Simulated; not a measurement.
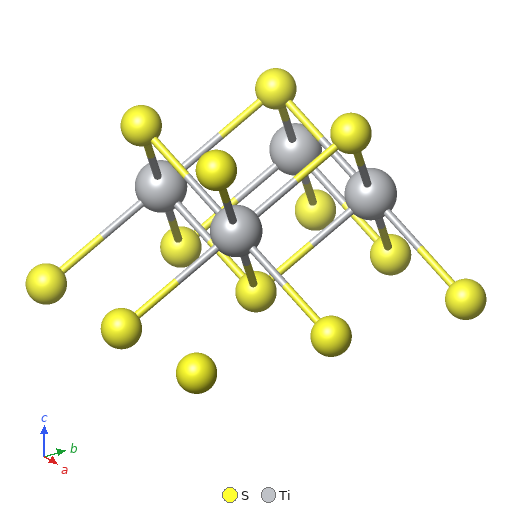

System: TiS₂ (a slab or sheet, periodic in two directions). The picture shows the slab (repeated in the plane, vacuum cut away).

The given structure:
```yaml
crystal:
  lattice:
    - [3.37160, 0.00000, 0.00000]
    - [-1.68580, 2.91990, 0.00000]
    - [0.00000, 0.00000, 31.71540]
  atoms:
    - { symbol: S, position: [0.00000, 0.00000, 0.45490] }
    - { symbol: Ti, position: [0.33333, 0.66667, 0.50000] }
    - { symbol: S, position: [0.66667, 0.33333, 0.54510] }
```

Method: two copies of the given sheet stacked at its own cell, the upper one shifted in fractions of a and b and turned or not by 180 degrees, heights relaxed, the binding energy counts from two free sheets, negative where bound, plane waves with PAW datasets, Γ-centred k mesh. Level: PBE with D3(BJ), no spin polarisation.

- wave cutoff: 420 eV
- k mesh: 15×15×1
- occupations: Gaussian
- smearing width: 0.1 eV
- boundary: isolated

Key: 1 = shift (0, 0); 2 = shift (0.333, 0.667); 3 = shift (0.667, 0.333); 4 = shift (0.5, 0); 5 = turned, shift (0, 0); 6 = turned, shift (0.333, 0.667); 7 = turned, shift (0.667, 0.333); 8 = turned, shift (0.5, 0).

What does the calculation give for the binding energy of the bilayer in each stacking?

The lowest is no. 1, at −31.44 meV/Å²; the next, no. 5, is 3.29 meV/Å² higher. In rising order: no. 1 (−31.44), no. 5 (−28.15), no. 6 (−28.15), no. 2 (−26.31), no. 8 (−24.24), no. 4 (−23.72), no. 7 (−21.44), no. 3 (−21.25), in meV/Å². The distance between centres, in Å, is 5.563 for no. 1, 5.815 for no. 2, 6.120 for no. 3, 5.966 for no. 4, 5.708 for no. 5, 5.708 for no. 6, 6.110 for no. 7 and 5.925 for no. 8.

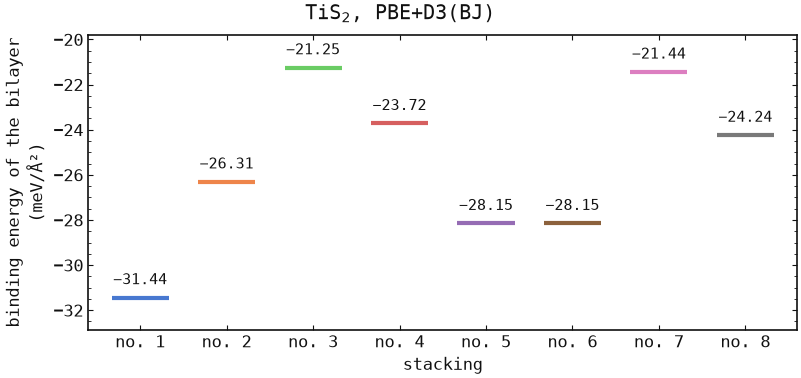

Keep in mind: structure snapped to symmetry; symmetry narrowed by constraints; xc potential rough in thin density.

Wall-clock times: PBE+D3(BJ) cell relaxation (3 atoms), 27 s; PBE+D3(BJ) relaxation (8 runs, 6 atoms), 85 s to 4.5 min each. They ran on 2 threads (processor not recorded). Launch command: `dft run input.yaml --threads 2 --pin off --max-ram 6144MiB --backend cpu --events-out ev --progress --plain --runs-dir out`. This isn't a like-for-like benchmark. The program was a development build.
